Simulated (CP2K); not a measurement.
# Ga2AsP (R3m) in CP2K: reference runs, part 2 of 2

CP2K 2026.2. Earlier steps stand in the parts before.

## (3) Single point, PBEsol (atoms moved at random, drawn with an rms of 0.05 Å)

ga2asp_scf.inp

```
&GLOBAL
  PROJECT ga2asp_scf
  RUN_TYPE ENERGY_FORCE
  PRINT_LEVEL LOW
&END GLOBAL
&FORCE_EVAL
  METHOD QS
  STRESS_TENSOR ANALYTICAL
  &DFT
    BASIS_SET_FILE_NAME BASIS_MOLOPT_UZH
    POTENTIAL_FILE_NAME POTENTIAL_UZH
    &MGRID
      CUTOFF 450
      REL_CUTOFF 60
      NGRIDS 4
    &END MGRID
    &QS
      METHOD GPW
      EPS_DEFAULT 1.0E-10
    &END QS
    &KPOINTS
      SCHEME MONKHORST-PACK 8 8 8
      GAMMA_CENTERED T
      SYMMETRY T
      SYMMETRY_BACKEND SPGLIB
    &END KPOINTS
    &SCF
      SCF_GUESS ATOMIC
      EPS_SCF 1.0E-6
      MAX_SCF 100
      ADDED_MOS 14
      CHOLESKY OFF
      EPS_EIGVAL 1.0E-7
      &DIAGONALIZATION ON
        ALGORITHM STANDARD
      &END DIAGONALIZATION
      &MIXING ON
        METHOD BROYDEN_MIXING
        ALPHA 0.4
        BETA 1.5
        NBUFFER 8
      &END MIXING
      &SMEAR ON
        METHOD FERMI_DIRAC
        ELECTRONIC_TEMPERATURE [K] 580.226
      &END SMEAR
    &END SCF
    &XC
      &XC_FUNCTIONAL
        &GGA_X_PBE_SOL
        &END GGA_X_PBE_SOL
        &GGA_C_PBE_SOL
        &END GGA_C_PBE_SOL
      &END XC_FUNCTIONAL
    &END XC
    &PRINT
      &KPOINTS ON
      &END KPOINTS
      &MULLIKEN ON
      &END MULLIKEN
      &MO ON
        ENERGIES T
        OCCUPATION_NUMBERS T
        &EACH
          QS_SCF 0
        &END EACH
        ADD_LAST NUMERIC
      &END MO
      &LOWDIN ON
      &END LOWDIN
      &HIRSHFELD ON
        SHAPE_FUNCTION DENSITY
      &END HIRSHFELD
      &E_DENSITY_CUBE ON
        STRIDE 1
      &END E_DENSITY_CUBE
      &V_HARTREE_CUBE ON
        STRIDE 1
      &END V_HARTREE_CUBE
      &ELF_CUBE ON
        STRIDE 1
      &END ELF_CUBE
    &END PRINT
  &END DFT
  &SUBSYS
    &CELL
      ABC 6.8066263240 6.8066263240 6.8066263240
      ALPHA_BETA_GAMMA 33.5609262183 33.5609262188 33.5609262189
      PERIODIC XYZ
    &END CELL
    &COORD
      SCALED
      As  0.8717750000 0.8830620000 0.8698790000
      Ga  0.5004780000 0.4881000000 0.5016860000
      Ga  -0.0084330000 0.0125600000 0.0095830000
      P   0.3691360000 0.3740480000 0.3826100000
    &END COORD
    &KIND As
      BASIS_SET TZVP-MOLOPT-PBE-GTH-q5
      POTENTIAL GTH-PBE-q5
    &END KIND
    &KIND Ga
      BASIS_SET TZVP-MOLOPT-PBE-GTH-q13
      POTENTIAL GTH-PBE-q13
    &END KIND
    &KIND P
      BASIS_SET TZVP-MOLOPT-PBE-GTH-q5
      POTENTIAL GTH-PBE-q5
    &END KIND
    &PRINT
      &ATOMIC_COORDINATES ON
      &END ATOMIC_COORDINATES
      &CELL ON
      &END CELL
      &SYMMETRY ON
      &END SYMMETRY
    &END PRINT
  &END SUBSYS
  &PRINT
    &FORCES ON
    &END FORCES
    &STRESS_TENSOR ON
    &END STRESS_TENSOR
  &END PRINT
&END FORCE_EVAL
```

Potentials or basis: POTENTIAL_UZH As GTH-PBE-q5, Ga GTH-PBE-q13, P GTH-PBE-q5; TZVP-MOLOPT-PBE-GTH basis.

Started as:

```sh
OMP_NUM_THREADS=1 mpirun -n 3 cp2k.psmp -i ga2asp_scf.inp -o ga2asp_scf.out
```

ga2asp_scf.out:

```text

 CP2K| version string:                                       CP2K version 2026.2
 CP2K| Input file name                                            ga2asp_scf.inp

 GLOBAL| Force Environment number                                              1
 GLOBAL| Basis set file name                                    BASIS_MOLOPT_UZH
 GLOBAL| Potential file name                                       POTENTIAL_UZH
 GLOBAL| MM Potential file name                                     MM_POTENTIAL
 GLOBAL| Coordinate file name                                      __STD_INPUT__
 GLOBAL| Method name                                                        CP2K
 GLOBAL| Project name                                                 ga2asp_scf
 GLOBAL| Run type                                                   ENERGY_FORCE
 GLOBAL| FFT library                                                       FFTW3
 GLOBAL| Diagonalization library                                       ScaLAPACK
 GLOBAL| Cholesky decomposition library                                ScaLAPACK
 GLOBAL| DGEMM library                                                      BLAS
 GLOBAL| Direct generalized diagonalization requested                          F
 GLOBAL| Matrix multiplication library                                 ScaLAPACK
 GLOBAL| Global print level                                                  LOW
 GLOBAL| Total number of message passing processes                             3
 GLOBAL| Number of threads for this process                                    1
 GLOBAL| CPU model name                                                  UNKNOWN

 CELL| Volume [angstrom^3]:                                            85.844815
 CELL| Vector a [angstrom]:       6.807     0.000     0.000   |a| =     6.806626
 CELL| Vector b [angstrom]:       5.672     3.763     0.000   |b| =     6.806626
 CELL| Vector c [angstrom]:       5.672     1.710     3.352   |c| =     6.806626
 CELL| Angle (b,c), alpha [degree]:                                    33.560926
 CELL| Angle (a,c), beta  [degree]:                                    33.560926
 CELL| Angle (a,b), gamma [degree]:                                    33.560926
 CELL| Numerically orthorhombic:                                              NO
 CELL| Periodicity                                                           XYZ

 CELL_REF| Volume [angstrom^3]:                                        85.844815
 CELL_REF| Vector a [angstrom     6.807     0.000     0.000   |a| =     6.806626
 CELL_REF| Vector b [angstrom     5.672     3.763     0.000   |b| =     6.806626
 CELL_REF| Vector c [angstrom     5.672     1.710     3.352   |c| =     6.806626
 CELL_REF| Angle (b,c), alpha [degree]:                                33.560926
 CELL_REF| Angle (a,c), beta  [degree]:                                33.560926
 CELL_REF| Angle (a,b), gamma [degree]:                                33.560926
 CELL_REF| Numerically orthorhombic:                                          NO
 CELL_REF| Periodicity                                                       XYZ
[... 9 lines left out ...]
 TOTAL NUMBERS AND MAXIMUM NUMBERS

  Total number of            - Atomic kinds:                                   3
                             - Atoms:                                          4
                             - Shell sets:                                     4
                             - Shells:                                        34
                             - Primitive Cartesian functions:                 20
                             - Cartesian basis functions:                    116
                             - Spherical basis functions:                    102

  Maximum angular momentum of- Orbital basis functions:                        3
                             - Local part of the GTH pseudopotential:          0
                             - Non-local part of the GTH pseudopotential:      4

 MODULE QUICKSTEP: ATOMIC COORDINATES IN ANGSTROM

   Atom Kind Element         X             Y             Z       Z(eff)     Mass
      1    1 As   33     15.876442      4.810641      2.915565   5.0000  74.9216
      2    2 Ga   31      9.020585      2.694713      1.681496  13.0000  69.7230
      3    2 Ga   31      0.068194      0.063652      0.032119  13.0000  69.7230
      4    3 P    15      6.804298      2.061889      1.282390   5.0000  30.9738
[... 115 lines left out ...]
    16 Broy./Diag. 0.40E+00    4.8     0.00000297      -161.7930195573 -9.95E-06
    17 Broy./Diag. 0.40E+00    4.9     0.00000096      -161.7930222822 -2.72E-06

  *** SCF run converged in    17 steps ***

  Electronic density on regular grids:        -35.9999999271        0.0000000729
  Core density on regular grids:               35.9999999961       -0.0000000039
  Total charge density on r-space grids:        0.0000000690
  Total charge density g-space grids:           0.0000000690

  Overlap energy of the core charge distribution:               0.00000000846630
  Self energy of the core charge distribution:               -224.53095284131570
  Core Hamiltonian energy:                                     64.95679263672768
  Hartree energy:                                              21.09191999494210
  Exchange-correlation energy:                                -23.31078181000074
  Electronic entropic energy:                                  -0.00000027100099
  Fermi energy:                                                 0.18274977826689

  Total energy:                                              -161.79302228218165
  Total energy (extrapolated to T->0):                       -161.79302214668115

 MO| EIGENVALUES AND OCCUPATION NUMBERS FOR K POINT 1
 MO|
 MO|  Index      Eigenvalue [a.u.]        Eigenvalue [eV]             Occupation
 MO|      1              -0.380742             -10.360526               2.000000
 MO|      2              -0.379099             -10.315814               2.000000
 MO|      3              -0.378749             -10.306281               2.000000
 MO|      4              -0.375729             -10.224098               2.000000
 MO|      5              -0.375706             -10.223471               2.000000
 MO|      6              -0.373605             -10.166311               2.000000
[... 518 lines left out ...]
 MO|     31               0.621728              16.918072               0.000000
 MO|     32               0.642722              17.489349               0.000000
 MO| Sum:                                                              36.000000
 MO| E(Fermi):            0.182750 a.u.          4.972874 eV
 MO| Band gap:            0.133002 a.u.          3.619162 eV

 [... the levels of further k-points ...]

 The electron density is written in Cube    file format to the file:

 ga2asp_scf-ELECTRON_DENSITY-1_0.cube

 !-----------------------------------------------------------------------------!
                     Mulliken Population Analysis

 #  Atom  Element  Kind  Atomic population                           Net charge
       1     As       1          4.591181                              0.408819
       2     Ga       2         13.216561                             -0.216561
       3     Ga       2         12.885843                              0.114157
       4     P        3          5.306415                             -0.306415
 # Total charge                             36.000000                  0.000000

 !-----------------------------------------------------------------------------!

 !-----------------------------------------------------------------------------!
                           Hirshfeld Charges

  #Atom  Element  Kind  Ref Charge     Population                    Net charge
      1       As     1       5.000          5.122                        -0.122
      2       Ga     2      13.000         12.894                         0.106
      3       Ga     2      13.000         12.850                         0.150
      4       P      3       5.000          5.134                        -0.134

  Total Charge                                                           -0.000
 !-----------------------------------------------------------------------------!

 LOWDIN POPULATION ANALYSIS

 #  Atom  Element  Kind  Atomic population                           Net charge
       1     As       1          3.971046                              1.028954
       2     Ga       2         14.042382                             -1.042382
       3     Ga       2         13.818192                             -0.818192
       4     P        3          4.168380                              0.831620
 # Total charge                             36.000000                  0.000000

               ----- ELF is computed on the real space grid -----

 ELF is written in Cube    file format to the file:

 ga2asp_scf-ELF_S1-1_0.cube

 ENERGY| Total FORCE_EVAL ( QS ) energy [hartree]           -161.793021396785093

 FORCES| Atomic forces [hartree/bohr]
 FORCES|   Atom     x               y               z               |f|
 FORCES|      1  6.03431752E-03 -7.96865260E-03  7.88984576E-03   1.27342875E-02
 FORCES|      2  9.23428211E-04  1.01522368E-02 -5.94857428E-03   1.18028034E-02
 FORCES|      3 -4.96624005E-03 -7.11923054E-03 -4.14815503E-04   8.69017005E-03
 FORCES|      4 -2.09264959E-03  4.91226796E-03 -1.63946978E-03   5.58546506E-03
 FORCES| Sum    -1.01143915E-04 -2.33783901E-05 -1.13013807E-04
 FORCES| Total atomic force                                       1.53456057E-04

 STRESS| Analytical stress tensor [bar]
 STRESS|                        x                   y                   z
 STRESS|      x        2.01642734017E+04  -9.44922285740E+02   6.04021086587E+03
 STRESS|      y       -9.44922285740E+02   1.41575394044E+04  -1.96273816977E+03
 STRESS|      z        6.04021086587E+03  -1.96273816977E+03   8.75753669836E+03
 STRESS| 1/3 Trace                                             1.43597831682E+04
 STRESS| Determinant                                           1.92045083136E+12

 STRESS| Eigenvectors and eigenvalues of the analytical stress tensor [bar]
 STRESS|                        1                   2                   3
 STRESS| Eigenvalues   5.90153447007E+03   1.41020404884E+04   2.30757745460E+04
 STRESS|      x          -0.374256654755      0.237444685801      0.896410607677
 STRESS|      y           0.173719675360      0.967501269694     -0.183746476245
 STRESS|      z           0.910908025414     -0.086955818232      0.403342602400
```

Run time: 97 s. Hardware: 3 MPI ranks of Arm Neoverse V2, shared host.

Results:

* Free energy: -4402.6120 eV
* Pressure: 1.4 GPa
* Largest force: 0.655 eV/Å
* Band gap on the k mesh: 0.64 eV, direct
* Mulliken charges: As +0.41; Ga -0.22, +0.11; P -0.31 e
* Hirshfeld charges: As -0.12; Ga +0.11, +0.15; P -0.13 e

Forces in eV/Å, atoms in the order of the input:
```
As   0.310 -0.410  0.406
Ga   0.047  0.522 -0.306
Ga  -0.255 -0.366 -0.021
P   -0.108  0.253 -0.084
```

Stress tensor (GPa, compression positive):
```
 2.02 -0.09  0.60
-0.09  1.42 -0.20
 0.60 -0.20  0.88
```

Levels at points of the mesh, in eV from the valence-band top:
```
           k point  band 16  band 17  band 18  band 19  band 20  band 21
(0.00, 0.00, 0.00)    -0.25    -0.17     0.00     0.64     1.00     3.34
(0.00, 0.00, 0.50)    -3.39    -2.67    -2.02     1.66     2.19     4.37
(0.00, 0.50, 0.00)    -3.39    -2.72    -1.94     1.59     2.37     4.43
(0.00, 0.50, 0.50)    -2.97    -1.40    -1.29     0.85     1.15     1.45
(0.50, 0.00, 0.00)    -3.43    -2.65    -2.01     1.69     2.21     4.41
(0.50, 0.00, 0.50)    -3.00    -1.35    -1.31     0.85     1.14     1.47
(0.50, 0.50, 0.00)    -2.96    -1.39    -1.31     0.85     1.13     1.44
(0.50, 0.50, 0.50)    -1.27    -0.66    -0.38     1.06     1.73     3.93
```

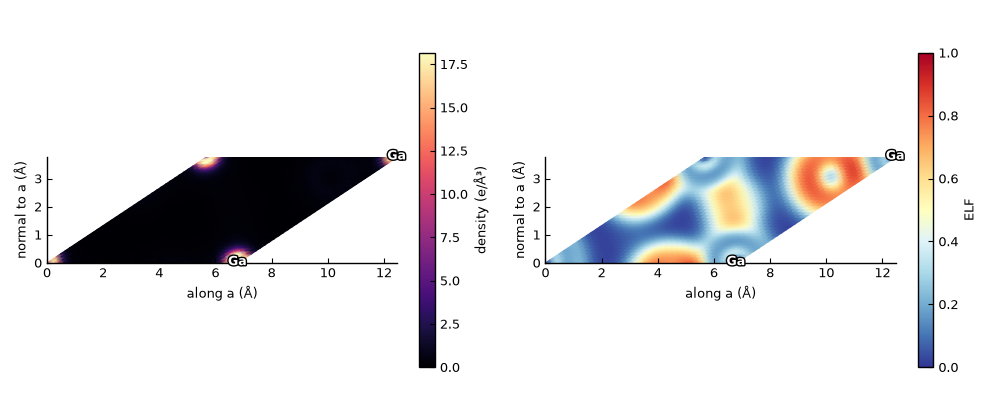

Density (left) and ELF (right) in the ac plane at y = 0.013 (fractional), which holds Ga. Only atoms in the plane are labelled; the density scale stops at 18.16 e/Å³.

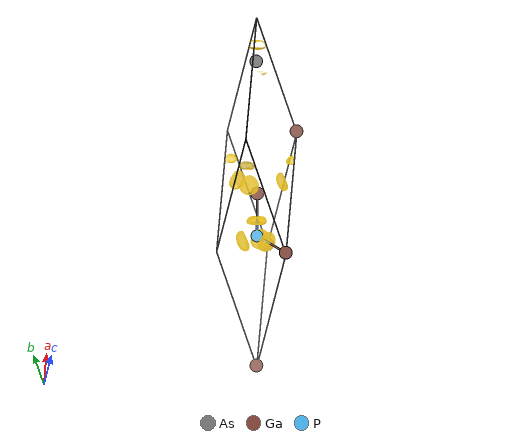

Surface of ELF = 0.83, just under the lower of the main maxima, in one cell; it is cut at the cell's faces.

ELF peaks at 0.91 on the P–Ga line, 0.9 Å from P; 0.89 on the As–Ga line, 0.9 Å from As.

Caveat: Mulliken charges move with the basis; the potentials were made for another functional, which shifts forces and pressure; the basis of atomic orbitals isn't converged, which shifts pressures, moduli and gaps. A k mesh can miss the band edges.
